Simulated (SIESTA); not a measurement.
## A series of single points on ZrCu

System: ZrCu (Pm-3m, 2 atoms in the cell).
Method: Kohn-Sham DFT of a periodic cell, PBE, PseudoDojo 0.4 standard, converted to PSML, no spin polarisation (SIESTA 5.4.2).

The 7 runs differ only in the geometry, by an even scaling of the cell at fixed fractional positions. The structure derives from a Materials Project entry.

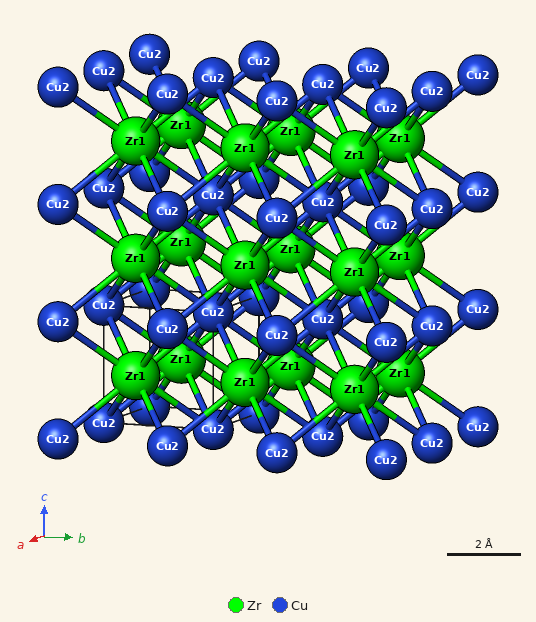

Figure 1. The structure of run 4 (ball-and-stick view of the cell of the calculation, repeated 2 × 3 × 3, seen slightly off an axis; atoms are numbered from 1 in the order of the input).

**Input of run 4**
```
SystemName                      ZrCu
SystemLabel                     ZrCu
NumberOfSpecies                 2
NumberOfAtoms                   2
%block ChemicalSpeciesLabel
  1  40 Zr
  2  29 Cu
%endblock ChemicalSpeciesLabel

LatticeConstant                 1.0 Ang
%block LatticeVectors
     3.2526642500     0.0000000000     0.0000000000
     0.0000000000     3.2526642500     0.0000000000
     0.0000000000     0.0000000000     3.2526642500
%endblock LatticeVectors
AtomicCoordinatesFormat         Fractional
%block AtomicCoordinatesAndAtomicSpecies
     0.5000000000     0.5000000000     0.5000000000  1  Zr
     0.0000000000     0.0000000000     0.0000000000  2  Cu
%endblock AtomicCoordinatesAndAtomicSpecies

%block kgrid.MonkhorstPack
    8   0   0  0.0
    0   8   0  0.0
    0   0   8  0.0
%endblock kgrid.MonkhorstPack
XC.Functional                   GGA
XC.Authors                      PBE
PAO.BasisSize                   DZP
PAO.EnergyShift                 0.002 Ry
Mesh.Cutoff                     800 Ry
OccupationFunction              FD
ElectronicTemperature           0.05 eV
MaxSCFIterations                120
SCF.MustConverge                false
SCF.Mixer.Method                Pulay
SCF.Mixer.Weight                0.25
SCF.Mixer.History               8
SCF.DM.Tolerance                5.0e-05
SCF.H.Tolerance                 1.0e-03 eV
WriteForces                     true
Charge.Mulliken                 end
Charge.Hirshfeld                end
Charge.Voronoi                  end
SaveRho                         true
SaveElectrostaticPotential      true
```

Command:
```bash
siesta ZrCu.fdf > ZrCu.out 2>&1
```

Lattice vectors (Å) and fractional positions of run 4:
```
   3.252664    0.000000    0.000000
   0.000000    3.252664    0.000000
   0.000000    0.000000    3.252664
Zr  0.500000  0.500000  0.500000
Cu  0.000000  0.000000  0.000000
```

Run 5 has the same physical settings and fractional positions; its lattice vectors (Å) are:
```
   3.274206    0.000000    0.000000
   0.000000    3.274206    0.000000
   0.000000    0.000000    3.274206
```

**Results, with one run withheld**

| run | volume per atom (Å³) | free energy per atom, from the lowest run given (meV) | pressure (GPa) |
| --- | --- | --- | --- |
| 1 | 16.174 | 42.26 | 11.17 |
| 2 | 16.518 | 21.75 | 7.97 |
| 3 | 16.862 | 7.88 | 5.05 |
| 4 | 17.206 | 0.00 | 2.34 |
| 5 | 17.550 | ? | ? |
| 6 | 17.895 | 0.19 | −2.27 |
| 7 | 18.239 | 7.24 | −4.23 |

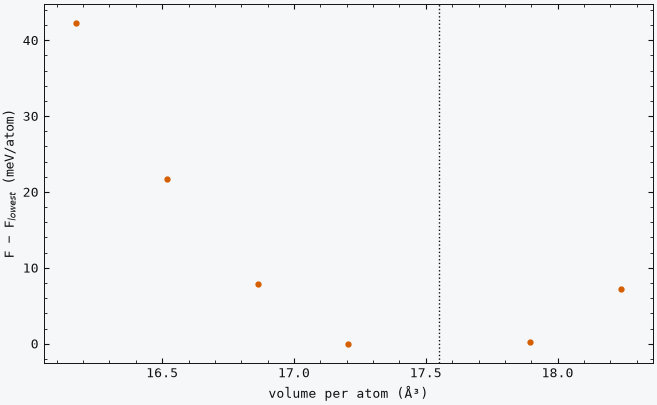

Figure 2. Free energy per atom of the runs given; the dotted line marks run 5.

Fit the runs given and predict run 5.

A cubic polynomial in V^(−2/3) (the Birch–Murnaghan form), fitted to the 6 runs given, misses them by at most 0.01 meV per atom. With x = V^(−2/3) − 0.15052 Å⁻², it reads F = 1.3686 + 3152.2 x + 6.606e+05 x² − 1.5143e+05 x³ (meV per atom). At run 5 it gives −2.39 meV per atom, and the run itself gives −2.38. The slope of the fit gives a pressure −dF/dV of −0.07 GPa there, and the run prints −0.09 GPa. The fit has its minimum at 17.539 Å³ per atom, where V d²F/dV² gives 118 GPa: the bulk modulus at this level, since symmetry fixes the shape and the positions.

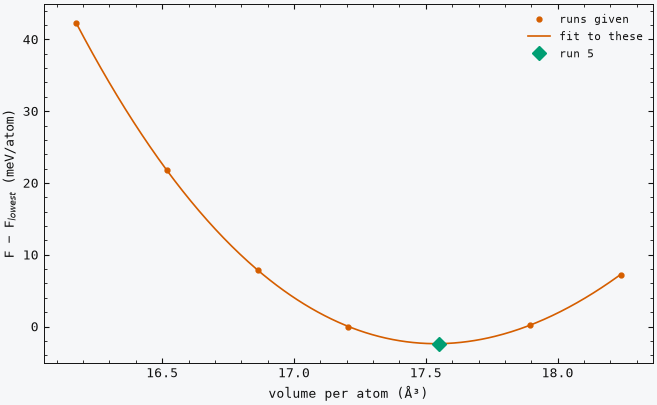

Figure 3. The fit and the withheld run.

**Some lines of the output (run 5)**
```
[...]
outcell: Cell volume (Ang**3)        :     35.1009
stepf: Fermi-Dirac step function
siesta: Etot    =     -6374.859653
siesta: FreeEng =     -6374.923874
        iscf     Eharris(eV)        E_KS(eV)     FreeEng(eV)     dDmax    Ef(eV) dHmax(eV)
siesta: E_KS(eV) =            -6536.5122
siesta: E_KS - E_eggbox =     -6536.5122
siesta: Etot    =     -6536.512206
siesta: FreeEng =     -6536.538080
siesta:         Fermi =      -5.319747
siesta: Cell volume =         35.100870 Ang**3
    Orbital volume contribution        =           2.983933 eV
```

Notes: Points of doubt noted for this run: mulliken charges of long orbitals. With a small basis of atomic orbitals these values can differ much from converged plane-wave results.

Cost: 7 timed runs behind this (PBE single point; inputs of 2 atoms) took 2.3 to 2.7 min of wall time each (median 2.4 min), on one thread of Arm Neoverse V1. The hosts were shared with other jobs.
